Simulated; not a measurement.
Pt

Input file:

```
crystal:
  lattice:
    - [-1.58422, 1.58422, 1.58422]
    - [1.58422, -1.58422, 1.58422]
    - [1.58422, 1.58422, -1.58422]
  atoms:
    - { symbol: Pt, position: [0.0, 0.0, 0.0] }
hamiltonian:
  xc: pbesol
  pseudopotentials: { kind: paw }
kpoints:
  mp_grid: { grid: [12, 12, 12] }
scf:
  occupations: { method: fermi_dirac, width: 0.05 }
output:
  forces: true
  stress: true
  eigenvalues: true
  write_density: true
  write_potential: true
  elf: true
  volumetric_format: npy
relax:
  f_tol: 0.01
  max_steps: 40
  cell: { stress_tol: 0.05 }
```

Command:

```sh
dft run input.yaml --threads 2 --pin off --max-ram 5632MiB --backend cpu --events-out ev --progress --plain --runs-dir out
```

Below, planes, directions and counts refer to the conventional cell (a = 3.12 Å, b = 3.12 Å, c = 3.12 Å, α = 90.00°, β = 90.00°, γ = 90.00°).

The fields are those of the run's last geometry, not of the input's.

Space group Im-3m; a cell that goes back to a database of computed crystals (as listed there, or changed since), not necessarily the ambient phase.

Level of theory: Kohn-Sham DFT of a periodic cell, PBEsol, built-in PAW.

### What can the converged valence pseudo-density and electron localisation function tell about the bonding?

Pt–Pt (2.70 Å): the density is about 0.42 e/Å³ at the midpoint; the ELF is about 0.30 at the midpoint; no localised pair shows between them.

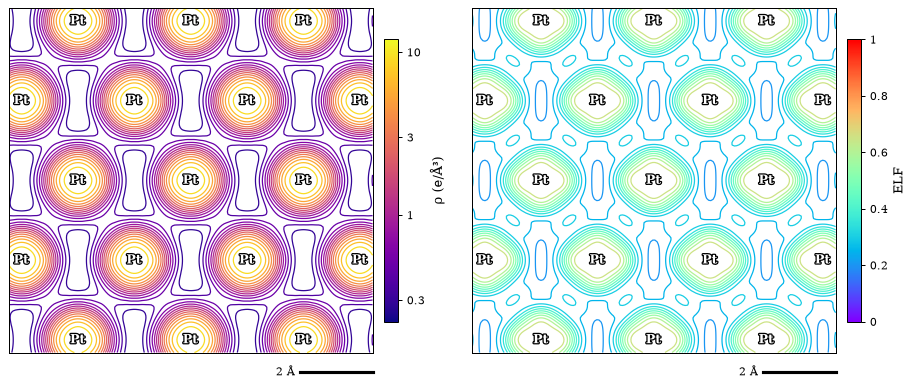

Computed valence pseudo-density and electron localisation function on the (110) plane of the conventional cell, in this order. 

Run time: the PBEsol cell relaxation behind this took 2.9 s (wall time) on 2 threads of Arm Neoverse V2, with a peak memory of 0.28 GiB. The host was shared with other jobs. The program was a development build.
